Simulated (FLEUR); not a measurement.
## CsH: 7 runs along one coordinate

System: CsH (Fm-3m, 2 atoms in the cell).
Method: Kohn-Sham DFT of a periodic cell, PBEsol, all-electron, no spin polarisation (FLEUR MaX-R8.1 (later development tree)).

The 7 runs differ only in the geometry, by an even scaling of the cell at fixed fractional positions. The structure derives from an entry of the Crystallography Open Database.

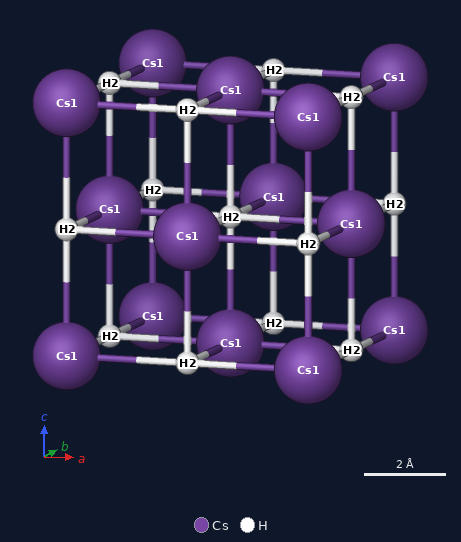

Figure 1. The structure of run 4 (ball-and-stick view of the cell 4 times as large as that of the calculation, set on its symmetry axes, seen slightly off an axis; atoms are numbered from 1 in the order of the input). An atom can appear more than once, as a periodic image.

## Input of run 4
```
<?xml version="1.0" encoding="UTF-8" standalone="no"?>
<fleurInput fleurInputVersion="0.39">
   <comment>
      CsH                                                                                                 
   </comment>
   <calculationSetup>
      <cutoffs Kmax="4.1" Gmax="12.7" GmaxXC="12.7" numbands="0"/>
      <scfLoop itmax="60" minDistance="0.00001" maxIterBroyd="15" imix="Anderson" alpha="0.05" precondParam="0.0" spinf="2.0" sdNocoIR="T"/>
      <coreElectrons ctail="T" frcor="F" kcrel="0" coretail_lmax="0"/>
      <xcFunctional name="PBEs" relativisticCorrections="F"/>
      <magnetism jspins="1"/>
      <soc l_soc="F" theta="0.0" phi="0.0" spav="F"/>
      <expertModes spex="0" secvar="F"/>
      <geometryOptimization l_f="T" forcealpha="1.0" forcemix="BFGS" epsdisp="0.0005" epsforce="0.0002"/>
      <ldaU l_linMix="F" mixParam="0.05" spinf="1.0"/>
   </calculationSetup>
   <cell>
      <bzIntegration valenceElectrons="20.0" mode="hist" fermiSmearingEnergy="0.00183747">
         <kPointListSelection listName="default-1"/>
         <!-- k-points included here -->
         <xi:include xmlns:xi="http://www.w3.org/2001/XInclude" href="kpts.xml"> </xi:include>
      </bzIntegration>
      <!-- symmetry operations included here -->
      <xi:include xmlns:xi="http://www.w3.org/2001/XInclude" href="sym.xml"> </xi:include>
      <bulkLattice scale="1.0">
         <bravaisMatrix>
            <row-1>    0.0000000000000000     6.0244468852248003     6.0244468852248003</row-1>
            <row-2>    6.0244468852248003     0.0000000000000000     6.0244468852248003</row-2>
            <row-3>    6.0244468852248003     6.0244468852248003     0.0000000000000000</row-3>
         </bravaisMatrix>
      </bulkLattice>
   </cell>
   <atomSpecies>
      <species name="Cesium (Cs)" element="Cs" atomicNumber="55">
         <mtSphere radius="2.66" gridPoints="879" logIncrement="0.015"/>
         <atomicCutoffs lmax="10" lnonsphr="10"/>
         <electronConfig flipSpins="F">
            <coreConfig>(1s1/2) (2s1/2) (2p1/2) (2p3/2) (3s1/2) (3p1/2) (3p3/2) (4s1/2) (3d3/2) (3d5/2) (4p1/2) (4p3/2)</coreConfig>
            <valenceConfig>(5s1/2) (4d3/2) (4d5/2) (5p1/2) (5p3/2) (6s1/2)</valenceConfig>
            <stateOccupation state="(6s1/2)" spinUp="0.500000" spinDown="0.500000"/>
         </electronConfig>
         <energyParameters s="6" p="5" d="4" f="4"/>
         <lo type="SCLO" l="0" n="5" eDeriv="0"/>
         <lo type="HELO" l="1" n="6" eDeriv="0"/>
         <lo type="HELO" l="1" n="6" eDeriv="1"/>
         <lo type="HELO" l="2" n="5" eDeriv="0"/>
         <lo type="HELO" l="2" n="5" eDeriv="1"/>
         <lo type="SCLO" l="3" n="4" eDeriv="2"/>
      </species>
      <species name="Hydrogen (H)" element="H" atomicNumber="1">
         <mtSphere radius="2.08" gridPoints="879" logIncrement="0.01"/>
         <atomicCutoffs lmax="10" lnonsphr="10"/>
         <electronConfig flipSpins="F">
            <coreConfig></coreConfig>
            <valenceConfig>(1s1/2)</valenceConfig>
            <stateOccupation state="(1s1/2)" spinUp="0.500000" spinDown="0.500000"/>
         </electronConfig>
         <energyParameters s="1" p="2" d="3" f="4"/>
         <lo type="SCLO" l="0" n="1" eDeriv="2"/>
         <lo type="SCLO" l="1" n="2" eDeriv="2"/>
      </species>
   </atomSpecies>
   <atomGroups>
      <atomGroup species="Cesium (Cs)">
         <relPos label="                   1">.0000000000 .0000000000 .0000000000</relPos>
         <force calculate="T" relaxXYZ="TTT"/>
      </atomGroup>
      <atomGroup species="Hydrogen (H)">
         <relPos label="                   2">1.000/2.000 1.000/2.000 1.000/2.000</relPos>
         <force calculate="T" relaxXYZ="TTT"/>
      </atomGroup>
   </atomGroups>
   <output dos="F" band="F" slice="F">
      <checks vchk="F" cdinf="F"/>
      <bandDOS minEnergy="-.5*Htr" maxEnergy="0.5*Htr" sigma="0.015" storeEVData="T"/>
      <vacuumDOS vacdos="F" integ="F" star="F" nstars="0" locx1="0.0" locy1="0.0" locx2="0.0" locy2="0.0" nstm="0" tworkf="0.0"/>
      <unfoldingBand unfoldBand="F" supercellX="1" supercellY="1" supercellZ="1"/>
      <plotting iplot="0" polar="F">
         <plot TwoD="T" vec1="  1.0  0.0  0.0" vec2="  0.0  1.0  0.0" vec3="  0.0  0.0  1.0" zero="  0.0  0.0  0.0" file="plot"/>
      </plotting>
      <chargeDensitySlicing numkpt="0" minEigenval="0.0" maxEigenval="0.0" nnne="0" pallst="F"/>
      <specialOutput eonly="F"/>
      <moessbauerParams electricFieldGradient="T" isomerShift="T" coreHyperfine="T" valenceHyperfine="T"/>
      <magneticCircularDichroism mcd="F" energyLo="-10.0" energyUp="0.0"/>
   </output>
  <!-- We include the file relax.xml here to enable relaxations (see documentation) -->
  <xi:include xmlns:xi="http://www.w3.org/2001/XInclude" href="relax.xml"> <xi:fallback/> </xi:include>
</fleurInput>
```

Command:
```bash
inpgen -f crystal.txt -profile fastHighL; fleur_MPI
```

Run 6 has the same physical settings and fractional positions; its lattice vectors (Å) are:
```
   0.000000    3.229952    3.229952
   3.229952    0.000000    3.229952
   3.229952    3.229952    0.000000
```

## Results, with one run withheld

```tsv
run	volume per atom (Å³)	free energy per atom, from the lowest run given (meV)	gap on the mesh (eV)
1	30.457	0.00	2.34
2	31.105	0.25	2.36
3	31.753	1.30	2.39
4	32.401	3.07	2.41
5	33.049	5.50	2.43
6	33.697	?	?
7	34.345	12.07	2.46
```

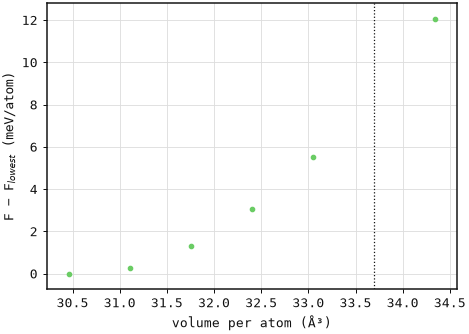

Figure 2. Free energy per atom of the runs given; the dotted line marks run 6.

Fit the runs given and predict run 6.

A cubic polynomial in V^(−2/3) (the Birch–Murnaghan form), fitted to the 6 runs given, misses them by under 0.01 meV per atom. With x = V^(−2/3) − 0.09892 Å⁻², it reads F = 2.2814 − 1387.2 x + 2.0994e+05 x² − 2.1769e+05 x³ (meV per atom). At run 6 it gives 8.52 meV per atom, and the run itself gives 8.51. The fit has its minimum at 30.589 Å³ per atom, where V d²F/dV² gives 10.1 GPa: the bulk modulus at this level, since symmetry fixes the shape and the positions. The gap on the mesh goes, without turning, from 2.34 eV in run 1 to 2.46 eV in run 7; run 6 has 2.44 eV. These are gaps of this functional on this mesh, which can miss the band edges; they aren't the measured gap.

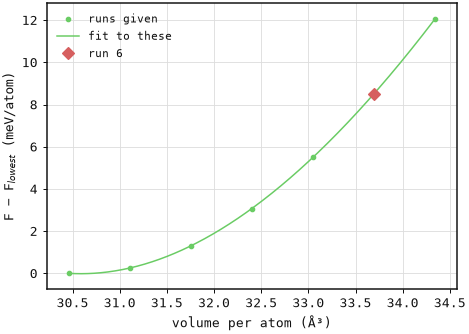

Figure 3. The fit and the withheld run.

## End of the output (run 6)
```
[...]

 Iteration:     8   Distance:       0.02509228 me/bohr^3
Nuclear radius smaller than smallest radial mesh point for atom type 2 -- skipping its core isomer shift
Nuclear radius smaller than smallest radial mesh point for atom type 2 -- skipping its isomer shift

 Iteration:     9   Distance:       0.01017090 me/bohr^3
Nuclear radius smaller than smallest radial mesh point for atom type 2 -- skipping its core isomer shift
Nuclear radius smaller than smallest radial mesh point for atom type 2 -- skipping its isomer shift

 Iteration:    10   Distance:       0.00852221 me/bohr^3
Nuclear radius smaller than smallest radial mesh point for atom type 2 -- skipping its core isomer shift
Nuclear radius smaller than smallest radial mesh point for atom type 2 -- skipping its isomer shift

 Iteration:    11   Distance:       0.00356402 me/bohr^3
Nuclear radius smaller than smallest radial mesh point for atom type 2 -- skipping its core isomer shift
Nuclear radius smaller than smallest radial mesh point for atom type 2 -- skipping its isomer shift

 Iteration:    12   Distance:       0.00057359 me/bohr^3
Nuclear radius smaller than smallest radial mesh point for atom type 2 -- skipping its core isomer shift
Nuclear radius smaller than smallest radial mesh point for atom type 2 -- skipping its isomer shift

 Iteration:    13   Distance:       0.00074945 me/bohr^3
Nuclear radius smaller than smallest radial mesh point for atom type 2 -- skipping its core isomer shift
Nuclear radius smaller than smallest radial mesh point for atom type 2 -- skipping its isomer shift

 Iteration:    14   Distance:       0.00001553 me/bohr^3
Nuclear radius smaller than smallest radial mesh point for atom type 2 -- skipping its core isomer shift
Nuclear radius smaller than smallest radial mesh point for atom type 2 -- skipping its isomer shift

 Iteration:    15   Distance:       0.00000465 me/bohr^3

 ********************************************************************
 Run finished successfully
 Stop message:
   all done
 ********************************************************************
```

Wall times with 2 atoms in the input: PBEsol equation of state (6 runs), 43 to 52 s each; PBEsol single point, 59 s. They ran on one thread of Arm Neoverse V1. The times give a sense of scale, and aren't a controlled comparison. The hosts were shared with other jobs, which can slow a run.
